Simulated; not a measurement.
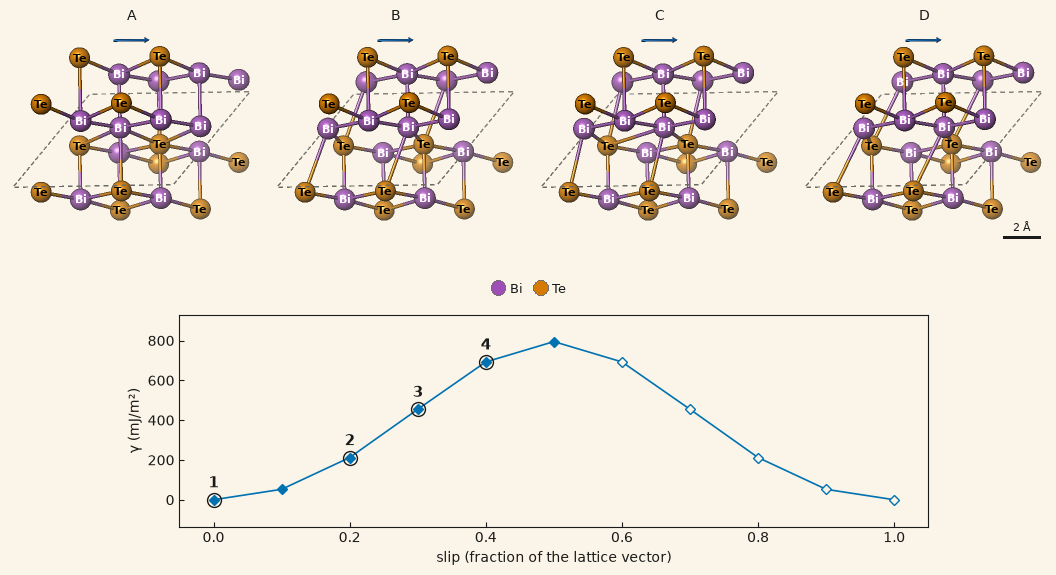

Energy scan for solid Bi₄Te₃ (R-3m), in which the crystal above a cut along the (0 0 1) plane of the conventional cell (between a plane of Te below and one of Bi above, 2.41 Å apart) is slid rigidly by fractions of an in-plane lattice vector 4.44 Å long (a generalised stacking fault). One cut stands in each cell, which starts 13.8 Å high; nothing is relaxed, and the dashed outline marks the cut, the arrow on top the direction of slip. The frames are shuffled; the numbered points of the plot belong to them. Hollow markers are points alike by symmetry, not computed again. A ball-and-stick model of the layers on both sides of the cut, seen obliquely from above.

Level of theory: DFT PBEsol, scalar-relativistic, plane waves, PAW. Settings: plane-wave cutoff 420 eV; k-point mesh 9 × 9 × 3; occupations gaussian; smearing width 0.03 eV; no spin polarisation. Energies (free energies at the smearing named) are counted from the relaxed crystal.

**Which frame belongs to which numbered point?**

Point 1 is frame A (the slip 0.00, 0 mJ/m²); 2 is frame C (the slip 0.20, 212 mJ/m²); 3 is frame B (the slip 0.30, 454 mJ/m²); 4 is frame D (the slip 0.40, 693 mJ/m²). The curve starts and ends at zero, since a full lattice vector restores the crystal. Its highest computed point is 795 mJ/m² at slip 0.50, which the unstable stacking-fault energy of this rigid path equals or slightly exceeds. No local minimum shows among the points, so there is no metastable fault on this line. The path is symmetric about half-way. Relaxation across the fault would lower the values.

Timing: 6 of the runs behind this (PBEsol single point; inputs of 7 atoms) needed 20 to 68 s of wall time each (median 42 s), on 2 threads of Intel Xeon 6975P-C (Granite Rapids). Launch command: `dft run input.yaml --threads 2 --pin off --max-ram 5120MiB --backend cpu --events-out ev --progress --plain --runs-dir out`. The hosts were shared, and the program was a development build.
